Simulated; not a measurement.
## Al23SiN24: geometry relaxation (part 4 of 4)

The same run, continued: Al23SiN24 (defect cell, 48 atoms in the cell); DFT PBE, scalar-relativistic, plane waves, PAW, spin-polarised; cutoff 420 eV, 2×2×2 k-mesh, Gaussian smearing of 0.01 eV, collinear spins. The structure derives from a Materials Project entry. It belongs to a series of runs on one base structure; here: Si on a Al site (b), charge +0, atoms relaxed at the host's cell.

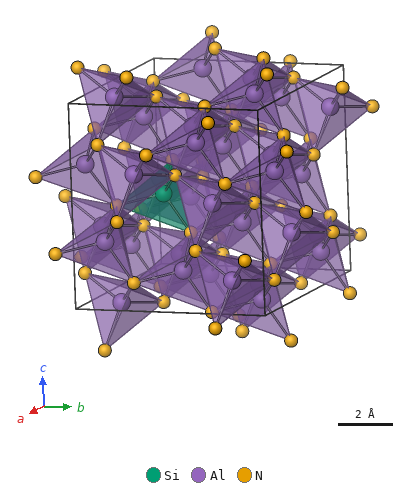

The geometry at step 6 of the log (polyhedral view of the cell of the calculation, seen slightly off an axis; polyhedra are completed across the faces of the cell).

**Trajectory as extended XYZ, continued**
```
48
Lattice="3.1302 -5.4217 5.0180 3.1302 5.4217 5.0180 -6.2604 0.0000 5.0180" Properties=species:S:1:pos:R:3:forces:R:3 step=5 energy=-22277.10464
Si    0.0000   -1.8072    7.5242    0.0000   0.0000  -0.0144
Al    0.0000   -1.8072   12.5416    0.0000   0.0000  -0.0075
Al   -1.5554    0.9061    7.5350    0.0118   0.0026  -0.0072
Al    3.1275   -1.8169    7.5350   -0.0037  -0.0115  -0.0072
Al   -4.6830    0.8989    7.5302   -0.0199   0.0008  -0.0012
Al    1.5551    0.9033    7.5385   -0.0030   0.0092  -0.0116
Al    1.5580    0.9108   12.5531   -0.0081   0.0090  -0.0072
Al   -0.0021    3.6275    7.5302    0.0092  -0.0177  -0.0012
Al   -3.1249   -1.8157    7.5385   -0.0064  -0.0072  -0.0116
Al   -1.5754    0.8953   12.5482    0.0107   0.0169  -0.0012
Al    1.5698   -4.5092    7.5385    0.0094  -0.0020  -0.0116
Al    3.1302    3.6145    7.4954    0.0000   0.0000   0.0104
Al   -1.5743   -0.8983   10.0290    0.0358  -0.0179  -0.0141
Al    4.6930   -0.9005   10.0313    0.0161  -0.0092  -0.0047
Al   -3.1317    1.8037   10.0313   -0.0001   0.0185  -0.0047
Al    1.5743   -0.8983   10.0290   -0.0334  -0.0221  -0.0141
Al    0.0001    1.8081    5.0265    0.0065   0.0006   0.0326
Al   -0.0008    1.8069   10.0445   -0.0038   0.0053   0.0326
Al   -3.1295   -3.6150   10.0445   -0.0027  -0.0060   0.0326
Al   -1.5613    4.5185   10.0313   -0.0160  -0.0094  -0.0047
Al    1.5505   -0.9115    4.9958   -0.0267  -0.0117  -0.0005
Al    3.1307    1.8239   10.0138    0.0032   0.0290  -0.0005
Al    0.0001   -3.6251   10.0290   -0.0024   0.0400  -0.0141
Al   -1.5509   -0.9123    4.9958    0.0235  -0.0172  -0.0005
N     0.0000   -1.8072    9.3216    0.0000   0.0000  -0.0406
N    -3.1302    3.6145    9.4338    0.0000   0.0000   0.0012
N    -1.5601    0.9024    9.4383   -0.0237  -0.0052   0.0072
N     3.1267   -1.8109    9.4383    0.0073   0.0232   0.0072
N     1.5614    0.8982    4.4295    0.0296  -0.0041  -0.0035
N     1.5648    0.9058    9.4479    0.0265  -0.0088   0.0003
N    -1.5665   -4.5131    9.4383    0.0164  -0.0179   0.0072
N     0.0066    3.6140    9.4476   -0.0112   0.0277  -0.0035
N    -3.1320   -1.8086    9.4479   -0.0056   0.0274   0.0003
N     4.6924    0.9095    9.4476   -0.0184  -0.0236  -0.0035
N    -1.5630    0.9027    4.4299   -0.0209  -0.0185   0.0003
N     0.0000   -1.8072    4.3885    0.0000   0.0000  -0.0078
N    -1.4720   -0.9570    6.9512   -0.0189   0.0087   0.0138
N    -1.5738   -0.9118   11.9343    0.0013  -0.0026  -0.0008
N    -3.1188    1.8037    6.9163    0.0016   0.0024  -0.0008
N     1.4723   -0.9575    6.9512    0.0170   0.0120   0.0138
N     3.1326   -3.6162    6.9379    0.0059  -0.0074   0.0181
N     0.0004    1.8102    6.9379    0.0035   0.0088   0.0181
N    -0.0027    1.8061   11.9559   -0.0094  -0.0014   0.0181
N     1.5624   -0.8920   11.9343   -0.0029   0.0001  -0.0008
N    -4.6754   -0.9052    6.9247   -0.0080  -0.0040  -0.0087
N     3.1188    1.7908    6.9247    0.0006   0.0089  -0.0087
N    -0.0003   -3.5071    6.9512    0.0019  -0.0207   0.0138
N     1.5565    4.5361    6.9247    0.0074  -0.0050  -0.0087
48
Lattice="3.1302 -5.4217 5.0180 3.1302 5.4217 5.0180 -6.2604 0.0000 5.0180" Properties=species:S:1:pos:R:3:forces:R:3 step=6 energy=-22277.10003 accepted=F
Si    0.0000   -1.8072    7.5140    0.0000   0.0000  -0.0027
Al    0.0000   -1.8072   12.5320    0.0000   0.0000   0.0296
Al   -1.5536    0.9064    7.5358   -0.0490   0.0162   0.0288
Al    3.1268   -1.8186    7.5358    0.0385   0.0343   0.0288
Al   -4.6849    0.8968    7.5318    0.0625   0.0171   0.0034
Al    1.5587    0.9061    7.5388    0.0076  -0.0092   0.0491
Al    1.5569    0.9122   12.5539    0.0104  -0.0505   0.0288
Al    0.0007    3.6269    7.5318   -0.0460   0.0456   0.0034
Al   -3.1292   -1.8140    7.5388    0.0042   0.0112   0.0491
Al   -1.5762    0.8980   12.5499   -0.0165  -0.0626   0.0034
Al    1.5705   -4.5138    7.5388   -0.0118  -0.0020   0.0491
Al    3.1302    3.6145    7.4980    0.0000   0.0000  -0.0493
Al   -1.5658   -0.9027   10.0221   -0.1297   0.0695   0.0542
Al    4.6981   -0.9057   10.0289   -0.0663   0.0303  -0.0114
Al   -3.1298    1.8107   10.0289    0.0069  -0.0726  -0.0114
Al    1.5662   -0.9035   10.0221    0.1251   0.0776   0.0542
Al    0.0025    1.8065    5.0387   -0.0245   0.0114  -0.0961
Al   -0.0006    1.8097   10.0567    0.0024  -0.0269  -0.0961
Al   -3.1321   -3.6162   10.0567    0.0221   0.0155  -0.0961
Al   -1.5683    4.5167   10.0289    0.0594   0.0423  -0.0114
Al    1.5451   -0.9121    4.9944    0.1048   0.0415   0.0089
Al    3.1329    1.8288   10.0124   -0.0164  -0.1115   0.0089
Al   -0.0005   -3.6155   10.0221    0.0046  -0.1471   0.0542
Al   -1.5477   -0.9167    4.9944   -0.0883   0.0700   0.0089
N     0.0000   -1.8072    9.3099    0.0000   0.0000  -0.0345
N    -3.1302    3.6145    9.4230    0.0000   0.0000   0.0389
N    -1.5607    0.9029    9.4419    0.0417  -0.0035  -0.0290
N     3.1274   -1.8107    9.4419   -0.0239  -0.0344  -0.0290
N     1.5664    0.8987    4.4320   -0.0528  -0.0033   0.0070
N     1.5681    0.9064    9.4511   -0.0375   0.0097  -0.0168
N    -1.5667   -4.5139    9.4419   -0.0179   0.0379  -0.0290
N     0.0036    3.6181    9.4500    0.0292  -0.0441   0.0070
N    -3.1341   -1.8060    9.4511    0.0103  -0.0373  -0.0168
N     4.6904    0.9049    9.4500    0.0236   0.0474   0.0070
N    -1.5642    0.8996    4.4330    0.0272   0.0276  -0.0168
N     0.0000   -1.8072    4.3870    0.0000   0.0000  -0.0141
N    -1.4748   -0.9569    6.9481    0.0309  -0.0132   0.0374
N    -1.5746   -0.9112   11.9303    0.0064  -0.0059  -0.0002
N    -3.1189    1.8028    6.9123    0.0020   0.0085  -0.0002
N     1.4738   -0.9551    6.9481   -0.0269  -0.0202   0.0374
N     3.1327   -3.6189    6.9481   -0.0236   0.0147  -0.0485
N     0.0027    1.8116    6.9481   -0.0010  -0.0278  -0.0485
N    -0.0051    1.8074   11.9661    0.0245   0.0130  -0.0485
N     1.5633   -0.8916   11.9303   -0.0083  -0.0025  -0.0002
N    -4.6801   -0.9062    6.9218    0.0148   0.0051   0.0238
N     3.1203    1.7954    6.9218   -0.0030  -0.0154   0.0238
N     0.0010   -3.5096    6.9481   -0.0041   0.0334   0.0374
N     1.5598    4.5325    6.9218   -0.0118   0.0103   0.0238
48
Lattice="3.1302 -5.4217 5.0180 3.1302 5.4217 5.0180 -6.2604 0.0000 5.0180" Properties=species:S:1:pos:R:3:forces:R:3 step=7 energy=-22277.10590
Si    0.0000   -1.8072    7.5201    0.0000   0.0000  -0.0095
Al    0.0000   -1.8072   12.5390    0.0000   0.0000   0.0069
Al   -1.5555    0.9066    7.5355   -0.0007   0.0055  -0.0006
Al    3.1280   -1.8170    7.5355    0.0051  -0.0021  -0.0006
Al   -4.6836    0.8986    7.5307    0.0043   0.0040  -0.0013
Al    1.5564    0.9042    7.5391    0.0000   0.0049  -0.0003
Al    1.5577    0.9104   12.5535   -0.0044  -0.0033  -0.0006
Al   -0.0015    3.6271    7.5307   -0.0056   0.0017  -0.0013
Al   -3.1263   -1.8151    7.5391   -0.0043  -0.0024  -0.0003
Al   -1.5753    0.8960   12.5488    0.0013  -0.0057  -0.0013
Al    1.5700   -4.5108    7.5391    0.0042  -0.0025  -0.0003
Al    3.1302    3.6145    7.4955    0.0000   0.0000   0.0046
Al   -1.5720   -0.8995   10.0263    0.0123  -0.0066   0.0049
Al    4.6942   -0.9018   10.0307    0.0107  -0.0070  -0.0058
Al   -3.1312    1.8054   10.0307    0.0008   0.0127  -0.0058
Al    1.5721   -0.8998   10.0263   -0.0119  -0.0074   0.0049
Al    0.0008    1.8079    5.0299   -0.0002  -0.0020   0.0074
Al   -0.0010    1.8076   10.0480    0.0019   0.0008   0.0074
Al   -3.1300   -3.6155   10.0480   -0.0016   0.0012   0.0074
Al   -1.5630    4.5181   10.0307   -0.0114  -0.0057  -0.0058
Al    1.5496   -0.9117    4.9957   -0.0169  -0.0047  -0.0021
Al    3.1310    1.8247   10.0138    0.0044   0.0170  -0.0021
Al   -0.0002   -3.6225   10.0263   -0.0005   0.0140   0.0049
Al   -1.5504   -0.9130    4.9957    0.0125  -0.0123  -0.0021
N     0.0000   -1.8072    9.3153    0.0000   0.0000   0.0006
N    -3.1302    3.6145    9.4314    0.0000   0.0000   0.0013
N    -1.5606    0.9027    9.4393   -0.0016  -0.0051  -0.0027
N     3.1272   -1.8107    9.4393   -0.0036   0.0040  -0.0027
N     1.5630    0.8982    4.4303    0.0043  -0.0010   0.0005
N     1.5659    0.9060    9.4490    0.0050  -0.0035  -0.0030
N    -1.5665   -4.5137    9.4393    0.0053   0.0011  -0.0027
N     0.0057    3.6153    9.4484   -0.0013   0.0042   0.0005
N    -3.1327   -1.8077    9.4490    0.0005   0.0061  -0.0030
N     4.6917    0.9081    9.4484   -0.0030  -0.0032   0.0005
N    -1.5634    0.9017    4.4310   -0.0055  -0.0026  -0.0030
N     0.0000   -1.8072    4.3881    0.0000   0.0000  -0.0040
N    -1.4734   -0.9565    6.9510   -0.0050   0.0014   0.0040
N    -1.5733   -0.9118   11.9328   -0.0094   0.0034  -0.0053
N    -3.1191    1.8042    6.9148    0.0017  -0.0098  -0.0053
N     1.4735   -0.9566    6.9510    0.0037   0.0036   0.0040
N     3.1323   -3.6169    6.9409    0.0002  -0.0015   0.0078
N     0.0010    1.8102    6.9409    0.0012   0.0009   0.0078
N    -0.0031    1.8066   11.9589   -0.0014   0.0006   0.0078
N     1.5621   -0.8925   11.9328    0.0077   0.0064  -0.0053
N    -4.6768   -0.9053    6.9240    0.0047   0.0027  -0.0035
N     3.1195    1.7920    6.9240    0.0000  -0.0054  -0.0035
N    -0.0001   -3.5086    6.9510    0.0012  -0.0050   0.0040
N     1.5573    4.5349    6.9240   -0.0047   0.0028  -0.0035
```

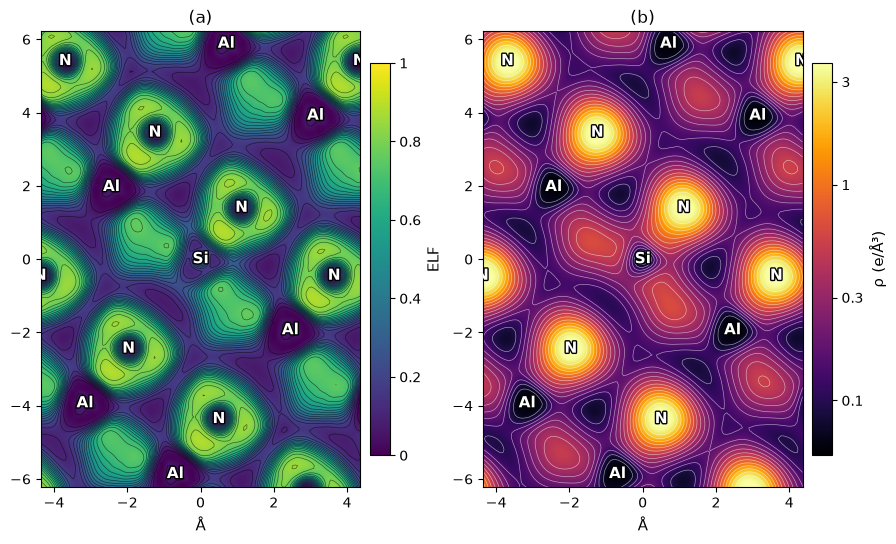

(a) electron localisation function; (b) valence pseudo-density on the (11̄0) plane of the calculation cell. Atoms in the plane: Si, Al and N. Away from the nuclei the density in this plane falls to 0.08 e/Å³ at its lowest. In a PAW calculation such maps are meaningful between the atoms, not at the nuclei.

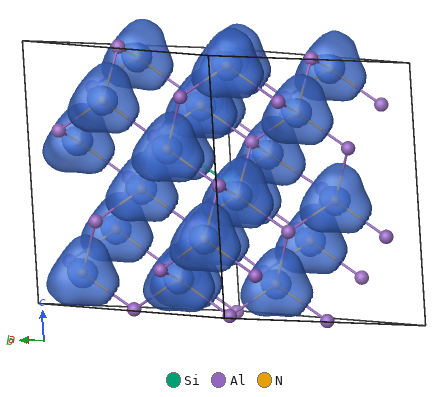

Isosurface of the ELF at 0.7 (blue), seen at an oblique angle. Core shells and regions of very low density are left out. Sticks mark near contacts. The outline is the calculation cell. Values along some short contacts: Al–N (1.89 Å): the ELF peaks at about 0.90 between the atoms, which marks a polar covalent bond.

The run was set up as follows.

**The input**
```yaml
crystal:
  lattice:
    - [3.1302084199, -5.4216800216, 5.0180433219]
    - [3.1302084199, 5.4216800216, 5.0180433219]
    - [-6.2604168399, 0.0, 5.0180433219]
  atoms:
    - { symbol: Si, position: [0.6664114086, 0.3330780753, 0.499744742], spin: 0.2 }
    - { symbol: Al, position: [0.999744742, 0.6664114086, 0.8330780753] }
    - { symbol: Al, position: [0.3330780753, 0.499744742, 0.6664114086] }
    - { symbol: Al, position: [0.8330780753, 0.499744742, 0.1664114086] }
    - { symbol: Al, position: [0.1664114086, 0.3330780753, 0.999744742] }
    - { symbol: Al, position: [0.499744742, 0.6664114086, 0.3330780753] }
    - { symbol: Al, position: [0.8330780753, 0.999744742, 0.6664114086] }
    - { symbol: Al, position: [0.1664114086, 0.8330780753, 0.499744742] }
    - { symbol: Al, position: [0.499744742, 0.1664114086, 0.8330780753] }
    - { symbol: Al, position: [0.6664114086, 0.8330780753, 0.999744742] }
    - { symbol: Al, position: [0.999744742, 0.1664114086, 0.3330780753] }
    - { symbol: Al, position: [0.3330780753, 0.999744742, 0.1664114086] }
    - { symbol: Al, position: [0.6664114086, 0.499744742, 0.8330780753] }
    - { symbol: Al, position: [0.999744742, 0.8330780753, 0.1664114086] }
    - { symbol: Al, position: [0.3330780753, 0.6664114086, 0.999744742] }
    - { symbol: Al, position: [0.8330780753, 0.6664114086, 0.499744742] }
    - { symbol: Al, position: [0.1664114086, 0.499744742, 0.3330780753] }
    - { symbol: Al, position: [0.499744742, 0.8330780753, 0.6664114086] }
    - { symbol: Al, position: [0.8330780753, 0.1664114086, 0.999744742] }
    - { symbol: Al, position: [0.1664114086, 0.999744742, 0.8330780753] }
    - { symbol: Al, position: [0.499744742, 0.3330780753, 0.1664114086] }
    - { symbol: Al, position: [0.6664114086, 0.999744742, 0.3330780753] }
    - { symbol: Al, position: [0.999744742, 0.3330780753, 0.6664114086] }
    - { symbol: Al, position: [0.3330780753, 0.1664114086, 0.499744742] }
    - { symbol: "N", position: [0.7935885914, 0.460255258, 0.6269219247], spin: 0.2 }
    - { symbol: "N", position: [0.1269219247, 0.7935885914, 0.960255258] }
    - { symbol: "N", position: [0.460255258, 0.6269219247, 0.7935885914] }
    - { symbol: "N", position: [0.960255258, 0.6269219247, 0.2935885914] }
    - { symbol: "N", position: [0.2935885914, 0.460255258, 0.1269219247] }
    - { symbol: "N", position: [0.6269219247, 0.7935885914, 0.460255258] }
    - { symbol: "N", position: [0.960255258, 0.1269219247, 0.7935885914] }
    - { symbol: "N", position: [0.2935885914, 0.960255258, 0.6269219247] }
    - { symbol: "N", position: [0.6269219247, 0.2935885914, 0.960255258] }
    - { symbol: "N", position: [0.7935885914, 0.960255258, 0.1269219247] }
    - { symbol: "N", position: [0.1269219247, 0.2935885914, 0.460255258] }
    - { symbol: "N", position: [0.460255258, 0.1269219247, 0.2935885914] }
    - { symbol: "N", position: [0.460255258, 0.2935885914, 0.6269219247], spin: 0.2 }
    - { symbol: "N", position: [0.7935885914, 0.6269219247, 0.960255258] }
    - { symbol: "N", position: [0.1269219247, 0.460255258, 0.7935885914] }
    - { symbol: "N", position: [0.6269219247, 0.460255258, 0.2935885914], spin: 0.2 }
    - { symbol: "N", position: [0.960255258, 0.2935885914, 0.1269219247] }
    - { symbol: "N", position: [0.2935885914, 0.6269219247, 0.460255258] }
    - { symbol: "N", position: [0.6269219247, 0.960255258, 0.7935885914] }
    - { symbol: "N", position: [0.960255258, 0.7935885914, 0.6269219247] }
    - { symbol: "N", position: [0.2935885914, 0.1269219247, 0.960255258] }
    - { symbol: "N", position: [0.460255258, 0.7935885914, 0.1269219247] }
    - { symbol: "N", position: [0.7935885914, 0.1269219247, 0.460255258], spin: 0.2 }
    - { symbol: "N", position: [0.1269219247, 0.960255258, 0.2935885914] }
  host:
    lattice:
      - [3.1302084199, 0.0, 0.0]
      - [-1.56510421, 2.7108400108, 0.0]
      - [0.0, 0.0, 5.0180433219]
    atoms:
      - { symbol: Al, position: [0.6666666667, 0.3333333333, 0.4992342259] }
      - { symbol: Al, position: [0.3333333333, 0.6666666667, 0.9992342259] }
      - { symbol: "N", position: [0.6666666667, 0.3333333333, 0.8807657741] }
      - { symbol: "N", position: [0.3333333333, 0.6666666667, 0.3807657741] }
basis:
  ecutwfc: 420
  xc_grid: 2
kpoints:
  mp_grid: { grid: [2, 2, 2], shift: [0.5, 0.5, 0.5] }
hamiltonian:
  xc: pbe
scf:
  occupations: { method: gaussian, width: 0.01 }
output:
  forces: true
  stress: false
  eigenvalues: true
  populations: true
  charged_corrections:
    defect_position: [0.66641141, 0.33307808, 0.49974474]
    epsilon: [[8.2944, 0.0, 0.0], [0.0, 8.2944, 0.0], [0.0, 0.0, 9.8365]]
  write_density: true
  write_potential: true
  elf: true
  volumetric_format: npy
magnetization:
  spin_polarized: true
relax:
  adjacent_minimum: "off"
  f_tol: 0.025
  max_steps: 45
```

Launch command:
```bash
dft run input.yaml --threads 4 --pin off --max-ram 10240MiB --backend cpu --events-out ev --progress --plain --runs-dir out
```

**Summary**

- outcome: converged
- electrons treated: 193
- free energy: −22277.1059 eV
- Fermi energy: 11.901 eV
- gap on the k-point mesh: none (metallic)
- net moment of the cell: 0.50 μB
- integrated absolute moment: 0.56 μB
- final volume: 510.97 Å³
- largest force (length of the vector) at the end: 0.018 eV/Å
- hardware: 4 threads of Arm Neoverse V1, 24 GiB of memory available, shared host
- wall time: 2.7 min (CPU time 11 min)
- peak memory: 1.6 GiB

**Remarks**

Warnings of the run: starting moments were lost or changed.
